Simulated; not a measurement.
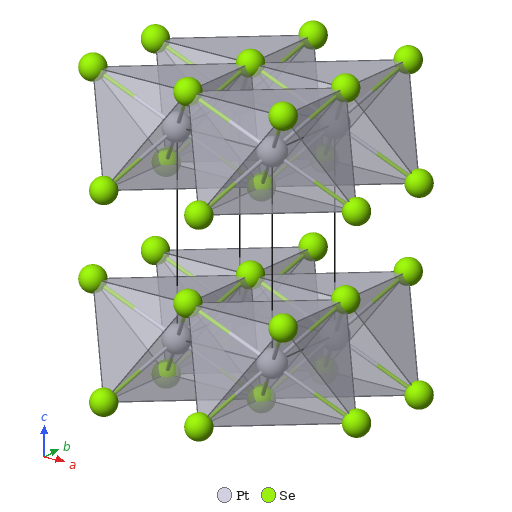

System: PtSe₂, space group P-3m1 (No. 164). The picture shows the cell.

The given structure:
```yaml
crystal:
  lattice:
    - [3.72400, 0.00000, 0.00000]
    - [-1.86200, 3.22508, 0.00000]
    - [0.00000, 0.00000, 5.06200]
  atoms:
    - { symbol: Pt, position: [0.00000, 0.00000, 0.00000] }
    - { symbol: Se, position: [0.33333, 0.66667, 0.25000] }
    - { symbol: Se, position: [0.66667, 0.33333, 0.75000] }
```

Computed with an electronic-structure code: biaxial strain in the xy plane and strain along z of a crystal, fractional coordinates fixed, by plane-wave density functional theory with PAW datasets, free energies less that of the undisturbed cell, pressure positive in compression. Level: LDA, no spin polarisation.

wave cutoff 420 eV; k mesh 15×15×10; occupations Gaussian; smearing width 0.15 eV; k shift (0, 0, 0) (mesh steps); start as given.

Describe the result: the map of the energy change and pressure over strain zz and strain xx = yy. The grid: strain zz −0.08, 0, 0.08 ; strain xx = yy −0.08, 0, 0.08.

At the origin the energy is lower than all eight neighbouring grid points, so a minimum lies at or close to the given structure. The energy change is least, 0 meV/atom, at strain zz of 0 and strain xx = yy of 0, and largest, 653 meV/atom, at strain zz of −0.08 and strain xx = yy of −0.08. Near the origin the softest direction lies along strain zz, turned by about 17° so that strain xx = yy takes the opposite sign; the curvature across the valley is 18.2 times that along it. The pressure is least, −17.77 GPa, at strain zz of 0.08 and strain xx = yy of 0.08, and largest, 59.94 GPa, at strain zz of −0.08 and strain xx = yy of −0.08.

Energy change (meV/atom); rows strain xx = yy, columns strain zz:
|  | −0.08 | 0 | 0.08 |
| --- | --- | --- | --- |
| −0.08 | 653 | 357 | 201 |
| 0 | 36 | 0 | 53 |
| 0.08 | 138 | 228 | 374 |

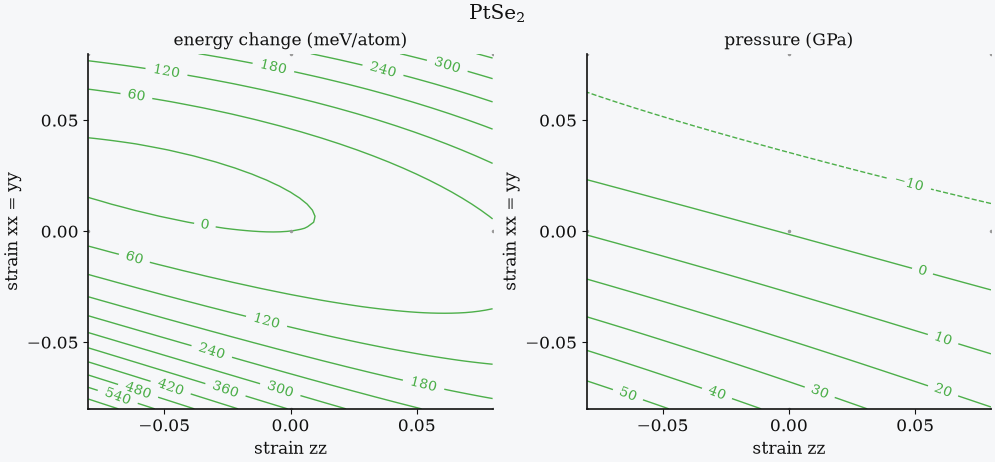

Note: odd k mesh can miss points on the zone edge; reference crystal is not relaxed.

Cost: 9 of the runs behind this (LDA single point; inputs of 3 atoms) took 7.1 to 12 s of wall time each (median 9 s), on one thread (processor not recorded). The program was a development build.
